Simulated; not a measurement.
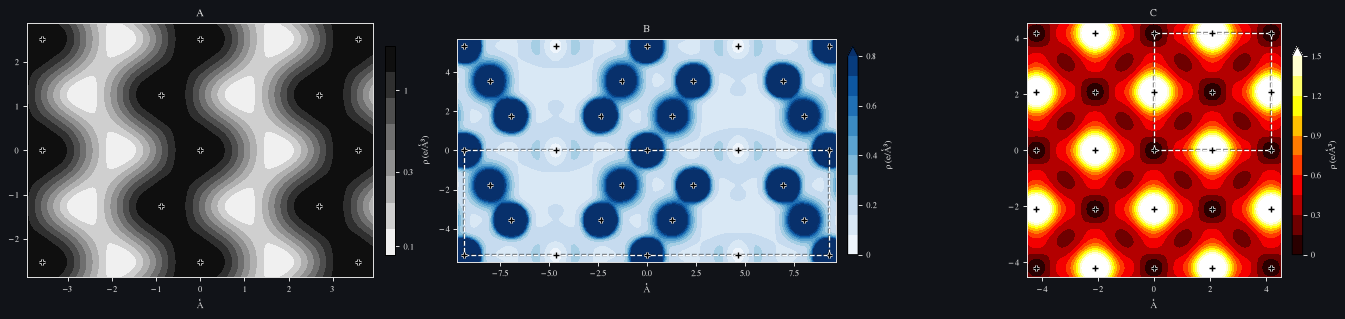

The valence charge density (pseudo) of 3 systems, each on a plane through atoms (crosses mark nuclei in the plane).

All numbers below come from an electronic-structure code, DFT PBE, scalar-relativistic, plane waves, PAW.

System 1: C, the (011) plane of the conventional cell. Space group Fd-3m.

```xyz
8
Lattice="3.5715 0.0000 0.0000 0.0000 3.5715 0.0000 0.0000 0.0000 3.5715" Properties=species:S:1:pos:R:3 pbc="T T T"
C     1.7857    0.0000    0.0000
C     0.0000    1.7857    0.0000
C     0.0000    0.0000    1.7857
C     1.7857    1.7857    1.7857
C     2.6786    0.8929    0.8929
C     0.8929    2.6786    0.8929
C     0.8929    0.8929    2.6786
C     2.6786    2.6786    2.6786
```

System 2: SiC, the (001) plane of the conventional cell. Space group Fm-3m; a generated structure, not necessarily the stable one; changed on purpose from its base cell (volume × 1.10); computed pressure about −19 GPa in this cell.

```
CELL_PARAMETERS angstrom
4.18828 0.00000 0.00000
0.00000 4.18828 0.00000
0.00000 0.00000 4.18828
ATOMIC_POSITIONS crystal
Si 0.00000 0.00000 0.00000
Si 0.50000 0.50000 0.00000
Si 0.50000 0.00000 0.50000
Si 0.00000 0.50000 0.50000
C 0.50000 0.00000 0.00000
C 0.00000 0.50000 0.00000
C 0.00000 0.00000 0.50000
C 0.50000 0.50000 0.50000
```

System 3: Ti3AlC2, the (110) plane of the conventional cell. Space group P6₃/mmc; computed without spin polarisation.

Which map belongs to which system?

Panel A is system 1, C: the plane holds C. C–C (1.55 Å): ρ at the midpoint is about 1.6 e/Å³. Panel B is system 3, Ti3AlC2: the plane holds Ti, Al and C. Ti–C (2.08 Å): the density is about 0.61 e/Å³ at the midpoint. Panel C is system 2, SiC: the plane holds Si and C. Si–C (2.09 Å): ρ is about 0.59 e/Å³ halfway.

Wall time of the runs: PBE single point (2 atoms), 3.2 s on one thread; PBE cell relaxation (2 runs, 2 to 12 atoms), 3.3 to 50 s each on 1 to 4 threads. They ran on Arm Neoverse V1. Launch command of the longest: `dft run input.yaml --threads 4 --pin off --max-ram 10240MiB --backend cpu --events-out ev --progress --plain --runs-dir out`. This isn't a like-for-like benchmark. The hosts were shared, and the program was a development build.
